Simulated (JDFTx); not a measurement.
**A series of single points on AlAs**

System: AlAs (F-43m, 2 atoms in the cell).
Method: Kohn-Sham DFT of a periodic cell, LDA, PseudoDojo-SR-LDA-0.4.1-standard, no spin polarisation (JDFTx 1.7.0 (patched build)).

The 7 runs differ only in the geometry, by an even scaling of the cell at fixed fractional positions. The structure derives from an entry of the Crystallography Open Database.

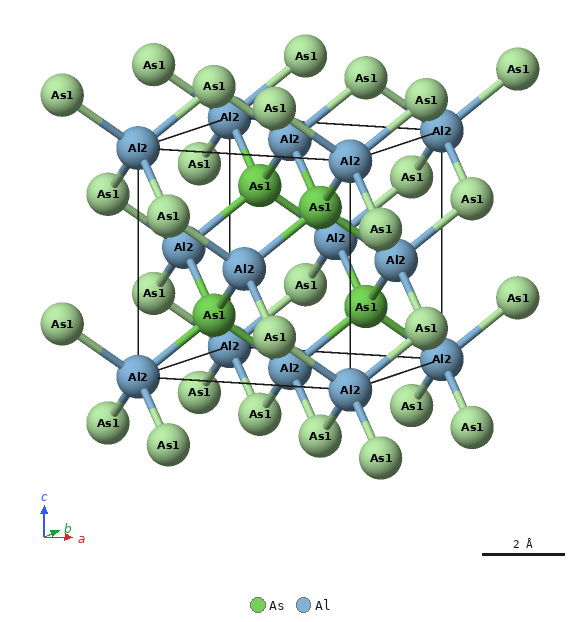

Figure 1. The structure of run 4 (ball-and-stick view of the cell 4 times as large as that of the calculation, set on its symmetry axes, seen slightly off an axis; neighbours outside the cell are drawn fainter; atoms are numbered from 1 in the order of the input). An atom can appear more than once, as a periodic image.

## Input of run 4
```
lattice \
    0.0000000000     5.3486808231     5.3486808231 \
    5.3486808231     0.0000000000     5.3486808231 \
    5.3486808231     5.3486808231     0.0000000000
coords-type Cartesian
ion As     8.0230212347     8.0230212347     8.0230212347 1
ion Al     0.0000000000     0.0000000000     0.0000000000 1

ion-species pseudo/As.upf
ion-species pseudo/Al.upf
elec-cutoff 40 320
elec-ex-corr lda-PW
kpoint-folding 8 8 8
elec-smearing Fermi 0.0018374661
elec-n-bands 15
electronic-SCF nIterations 100 energyDiffThreshold 1e-09
electronic-minimize nIterations 30 energyDiffThreshold 1e-7
forces-output-coords Cartesian

dump-name run.$VAR
dump End Ecomponents EigStats BandEigs Kpoints Forces Stress
```

Command:
```bash
jdftx -c 1 -i AlAs.in -o AlAs.out
```

Lattice vectors (Å) and fractional positions of run 4:
```
   0.000000    2.830400    2.830400
   2.830400    0.000000    2.830400
   2.830400    2.830400    0.000000
As  0.750000  0.750000  0.750000
Al  0.000000  0.000000  0.000000
```

Run 6 differs from it as follows:
```diff
-    0.0000000000     5.3486808231     5.3486808231 \
-    5.3486808231     0.0000000000     5.3486808231 \
-    5.3486808231     5.3486808231     0.0000000000
+    0.0000000000     5.4190662740     5.4190662740 \
+    5.4190662740     0.0000000000     5.4190662740 \
+    5.4190662740     5.4190662740     0.0000000000
-ion As     8.0230212347     8.0230212347     8.0230212347 1
+ion As     8.1285994111     8.1285994111     8.1285994111 1
```

## Results, with one run withheld

| run | volume per atom (Å³) | free energy per atom, from the lowest run given (meV) | pressure (GPa) | gap on the mesh (eV) |
| --- | --- | --- | --- | --- |
| 1 | 21.314 | 9.79 | 3.37 | 1.25 |
| 2 | 21.768 | 2.47 | 1.56 | 1.29 |
| 3 | 22.221 | 0.00 | −0.06 | 1.32 |
| 4 | 22.675 | 1.90 | −1.52 | 1.35 |
| 5 | 23.128 | 7.74 | −2.84 | 1.38 |
| 6 | 23.582 | ? | ? | ? |
| 7 | 24.035 | 29.63 | −5.07 | 1.39 |

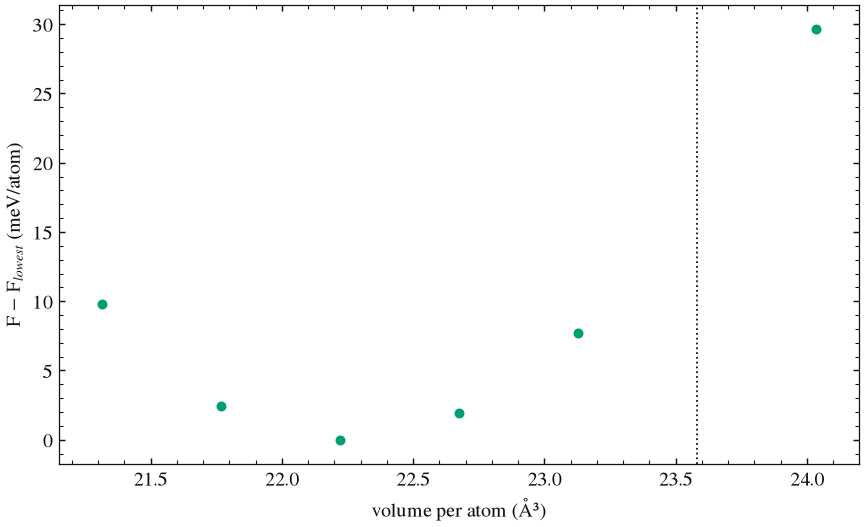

Figure 2. Free energy per atom of the runs given; the dotted line marks run 6.

What should run 6 give?

A cubic polynomial in V^(−2/3) (the Birch–Murnaghan form), fitted to the 6 runs given, misses them by at most 0.01 meV per atom. With x = V^(−2/3) − 0.12549 Å⁻², it reads F = 0.65856 − 1392.5 x + 7.3302e+05 x² + 6.3686e+05 x³ (meV per atom). At run 6 it gives 17.10 meV per atom, and the run itself gives 17.11. The slope of the fit gives a pressure −dF/dV of −3.89 GPa there, and the run prints −4.02 GPa. The two needn't agree exactly: the fit is approximate, and the printed stress carries an error of its own. The fit has its minimum at 22.242 Å³ per atom, where V d²F/dV² gives 75.2 GPa: the bulk modulus at this level, since symmetry fixes the shape and the positions. The gap on the mesh lies between 1.25 eV (run 1) and 1.41 eV (run 6); run 6 has 1.41 eV. These are gaps of this functional on this mesh, which can miss the band edges; they aren't the measured gap.

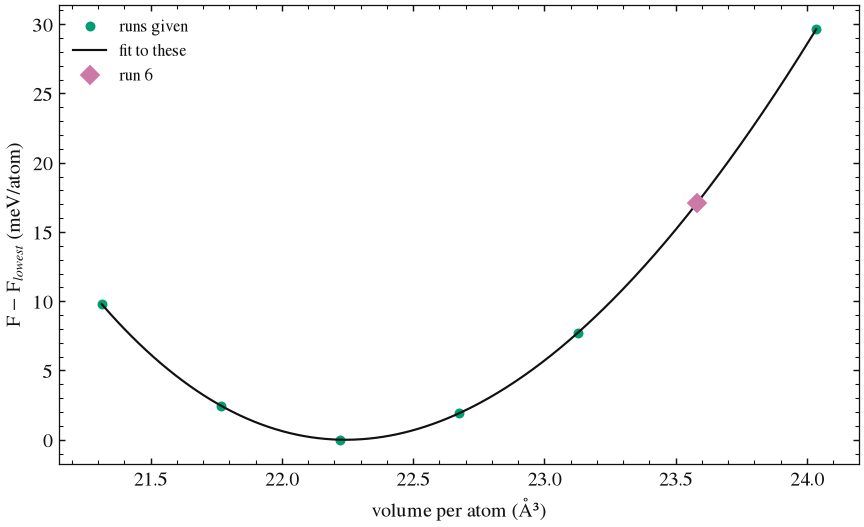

Figure 3. The fit and the withheld run.

## Some lines of the output (run 6)
```
[...]
unit cell volume = 318.276
     Etot =      -98.3496267427704822
        F =      -98.3496267433560689
	HOMO-LUMO gap: +0.051979
	Optical gap  : +0.056447 at state 0 ( [ +0.000000 +0.000000 +0.000000 ] spin 0 )
```

Run times: 7 timed runs behind this (LDA equation of state; inputs of 2 atoms) took 41 to 44 s of wall time each (median 42 s), on one thread of Intel Xeon 6975P-C (Granite Rapids). The hosts were shared with other jobs.
